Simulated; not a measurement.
System: BN (a slab or sheet, periodic in two directions).

Structure:
```
CELL_PARAMETERS angstrom
2.50880 0.00000 0.00000
-1.25440 2.17270 0.00000
0.00000 0.00000 26.00000
ATOMIC_POSITIONS crystal
B 0.00000 0.00000 0.50000
N 0.66667 0.33333 0.50000
```

How it was computed, with an electronic-structure code: two copies of the given sheet stacked at its own cell, the upper one shifted in fractions of a and b and turned or not by 180 degrees, heights relaxed, the binding energy counts from two free sheets, negative where bound, plane waves with PAW datasets, Γ-centred k mesh. Level: PBE with D3(BJ), no spin polarisation.

wave cutoff 420 eV; k mesh 12×12×1; occupations Gaussian; smearing width 0.02 eV; boundary isolated.

Key: 1 = shift (0, 0); 2 = shift (0.333, 0.667); 3 = shift (0.667, 0.333); 4 = shift (0.5, 0); 5 = turned, shift (0, 0); 6 = turned, shift (0.333, 0.667); 7 = turned, shift (0.667, 0.333); 8 = turned, shift (0.5, 0).

Predict the binding energy of the bilayer in each stacking.

The lowest are no. 2, no. 3 and no. 7, which are equal within what the calculation resolves; the next, no. 4, is 0.62 meV/Å² higher. In rising order: no. 2 (−17.26), no. 3 (−17.26), no. 7 (−17.15), no. 4 (−16.64), no. 5 (−16.59), no. 8 (−15.32), no. 6 (−13.83), no. 1 (−13.46), in meV/Å². The distance between centres, in Å, is 3.616 for no. 1, 3.347 for no. 2, 3.347 for no. 3, 3.367 for no. 4, 3.373 for no. 5, 3.581 for no. 6, 3.367 for no. 7 and 3.461 for no. 8. The gap on sampled points, in eV, is 4.148 for no. 1, 4.492 for no. 2, 4.492 for no. 3, 4.190 for no. 4, 4.150 for no. 5, 4.209 for no. 6, 4.492 for no. 7 and 4.220 for no. 8.

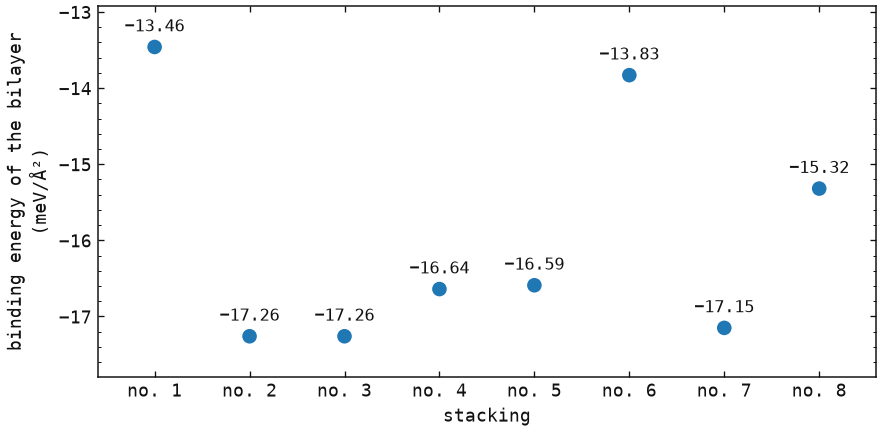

Keep in mind: xc potential rough in thin density.

Wall times: PBE+D3(BJ) cell relaxation (2 atoms), 12 s; PBE+D3(BJ) relaxation (8 runs, 4 atoms), 14 to 65 s each. They ran on one thread (processor not recorded). Launch command: `dft run input.yaml --threads 1 --pin off --max-ram 3072MiB --backend cpu --events-out ev --progress --plain --runs-dir out`. This isn't a like-for-like benchmark. The program was a development build.
